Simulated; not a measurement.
```yaml
crystal:
  lattice:
    - [6.98577, 0.00000, 0.03120]
    - [0.00000, 3.79737, 0.00000]
    - [-1.72756, 0.00000, 10.09305]
  atoms:
    - { symbol: Br, position: [0.29526, 0.50000, 0.32941] }
    - { symbol: Br, position: [0.79526, 0.00000, 0.32941] }
    - { symbol: Br, position: [0.20474, 0.00000, 0.67059] }
    - { symbol: Br, position: [0.70474, 0.50000, 0.67059] }
    - { symbol: C, position: [0.08853, 0.00000, 0.03564] }
    - { symbol: C, position: [0.58853, 0.50000, 0.03564] }
    - { symbol: C, position: [0.41147, 0.50000, 0.96436] }
    - { symbol: C, position: [0.91147, 0.00000, 0.96436] }
    - { symbol: Gd, position: [0.41137, 0.00000, 0.14480] }
    - { symbol: Gd, position: [0.91137, 0.50000, 0.14480] }
    - { symbol: Gd, position: [0.08863, 0.50000, 0.85520] }
    - { symbol: Gd, position: [0.58863, 0.00000, 0.85520] }
```

Space group C2/m; a cell that goes back to a database of computed crystals (as listed there, or changed since), not necessarily the ambient phase; spin-polarised.

Level of theory: DFT PBEsol, scalar-relativistic, plane waves, PAW.

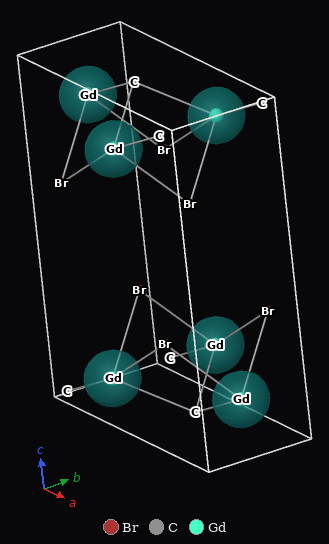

GdCBr. Isosurface of the magnetisation density (up minus down) at +0.4 e/Å³ (teal), seen at an oblique angle. Sticks mark near contacts.

In a PAW calculation such maps are meaningful between the atoms, not at the nuclei.

### Which atoms carry the moments, and with what signs?

The largest spin moments sit on Gd: +6.8 μB (×4) in one cell of 12 atoms: parallel moments (a ferromagnetic arrangement) in this solution. The cell of the calculation (6 atoms) carries 13.8 μB of net spin moment.

Run time: the PBEsol cell relaxation behind this (6 atoms in its input) took 69 s (wall time) on 8 threads of Intel Xeon 6975P-C (Granite Rapids), with a peak memory of 1.4 GiB. The command was `dft run input.yaml --threads 8 --pin off --max-ram 14336MiB --backend cpu --events-out ev --progress --plain --runs-dir out`. The host was shared with other jobs. The program was a development build.
